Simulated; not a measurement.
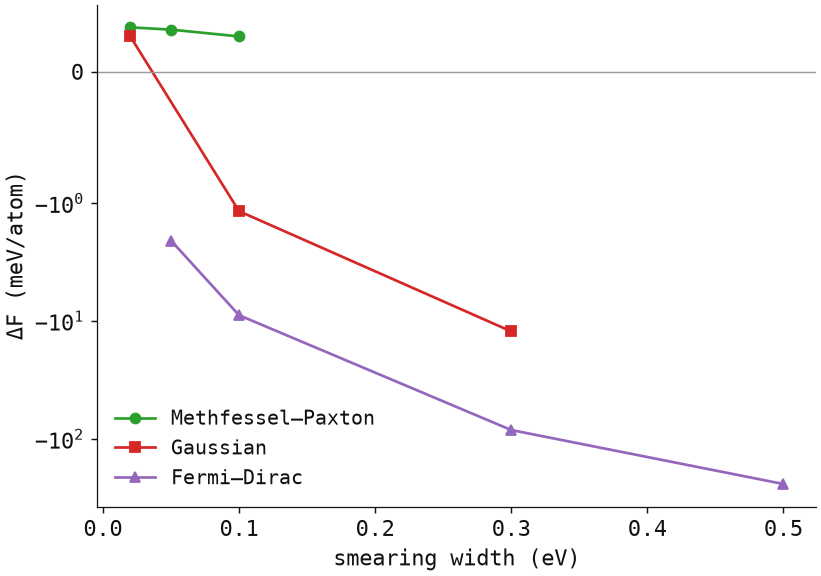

Free energy against smearing width for several smearing schemes.
- system: Mo2N (R-3m, 3 atoms in the cell)
- method: DFT r2SCAN, scalar-relativistic, plane waves, PAW; cutoff 500 eV, 18×18×18 k-mesh
ΔF is counted from the tetrahedron result.

> How far does each scheme shift the free energy at its largest width?

Methfessel–Paxton smearing: within 1 meV/atom of zero at 0.1 eV. Gaussian smearing: −12 meV/atom at 0.3 eV. Fermi–Dirac smearing: −240 meV/atom at 0.5 eV. Plain smearing lowers the free energy by a term of second order in the width; Methfessel–Paxton and cold smearing are built to cancel that term.

Run times: 11 timed runs behind this (r2SCAN single point) needed 20 s to 1.8 min of wall time each (median 21 s), on one thread of Intel Xeon 6975P-C (Granite Rapids) or Intel Xeon at 2.5 GHz (Skylake/Cascade Lake). Shared hosts; development build.
